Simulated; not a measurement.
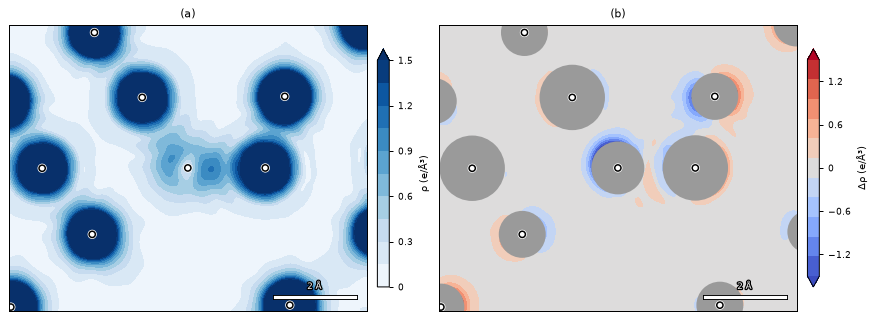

A point defect in Ga2O3, in a 40-site supercell (relaxed): (a) valence pseudo-density and (b) its difference from the perfect crystal, on a plane through the defect site (centre) and two of its neighbours; periodic copies of the defect may show near the edges. Circles mark nuclei; grey discs cover the cores in (b).

Host space group C2/m; k mesh 2×2×1, Gaussian smearing of 0.05 eV; spin-polarised. Periodic copies of the defect are only 6.1 Å apart, so its states may overlap. The defect started at one place with small seeded moments; other sites and spin states weren't tried.

The calculation used DFT PBE, scalar-relativistic, plane waves, PAW.

Which defect is it: interstitial Li, an oxygen vacancy or B on an oxygen site?

B on an oxygen site: the site holds an atom whose density differs from that of its host twins. Counted by group (filled d shells left out), the cell holds 3 valence electrons fewer than the perfect one, and no moment. The electron count is odd, yet no moment remains: both spins share partly filled bands (by smearing, or filled at some k-points only), which isn't shown to be the ground state.

Run times: 84 s (neutral defect) and 2.6 s (perfect supercell), on 4 threads of AMD EPYC 9R45 96-Core Processor (Zen 5), on a shared host.
